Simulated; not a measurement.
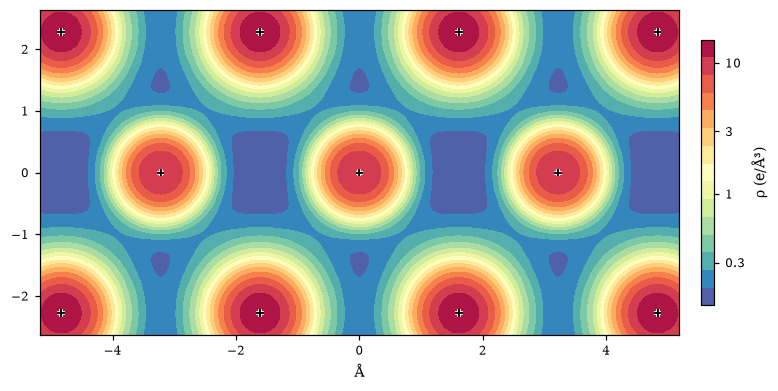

The valence charge density (pseudo) on a plane through atoms (crosses mark nuclei in the plane).

Level of theory: DFT PBEsol, scalar-relativistic, plane waves, PAW.

Candidates:
A. TiAu, a = 3.22 Å, b = 3.22 Å, c = 3.22 Å, α = 90.00°, β = 90.00°, γ = 90.00°. Space group Pm-3m; computed without spin polarisation.
B. MnHg, a = 3.30 Å, b = 3.30 Å, c = 3.30 Å, α = 90.00°, β = 90.00°, γ = 90.00°. Space group Pm-3m; changed on purpose from its base cell (volume × 1.06); computed pressure about −4 GPa in this cell; spin-polarised.
C. Au (slab), a = 2.82 Å, b = 2.89 Å, c = 27.00 Å, α = 90.00°, β = 90.00°, γ = 119.26°. 

Q: Which system is this?

A: Candidate A: TiAu on the (011) plane of the conventional cell, which holds Ti and Au. Ti–Au (2.79 Å): the density is about 0.29 e/Å³ at the midpoint, with its minimum of 0.25 e/Å³ about 1.2 Å from Ti.

Cost: 3 timed runs behind this (inputs of 2 to 6 atoms) took 9.2 s to 11 min of wall time each, on one thread of Arm Neoverse N1 or Arm Neoverse V2. The hosts were shared, so the times are rough. The program was a development build.
